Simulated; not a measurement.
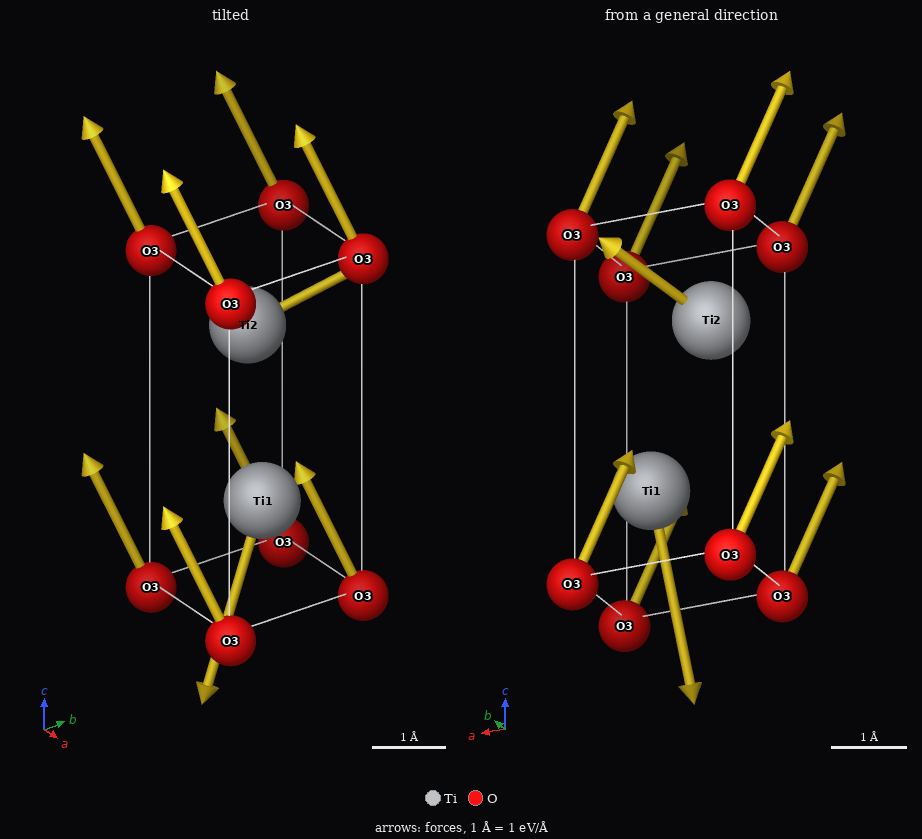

We look at a spheres-only model of the crystal slightly off an axis and from a general direction. Lines trace the edges of the simulation cell. The arrows are the computed forces on the atoms.

System: Ti2O. Computational set-up: unnamed code, DFT r2SCAN, scalar-relativistic, plane waves, PAW, wavefunction cutoff 500 eV, k-grid 12×12×8, Gaussian smearing of 0.15 eV, no spin polarisation.

Question: Do the forces show a relaxed structure?

Answer: No. The atoms still feel forces of up to about 2.5 eV/Å, far above a usual threshold of 0.01 to 0.03 eV/Å.

Question: Which atom is pushed hardest?

Answer: Ti1, about 2.5 eV/Å.

Question: List the mean force on each species.

Answer: Mean magnitudes: about Ti 2.1 eV/Å, O 1.8 eV/Å.

The structure was taken from a structure as deposited in the Crystallography Open Database. The cell was then strained or its atoms displaced on purpose. It was run through an electronic-structure code as a DFT input.

The r2SCAN single point behind this (3 atoms in its input) took 2.8 min of wall time on one thread of Intel Xeon at 2.5 GHz (Skylake/Cascade Lake), with a peak memory of 0.84 GiB. The host was shared, so the time is rough. The program was a development build.
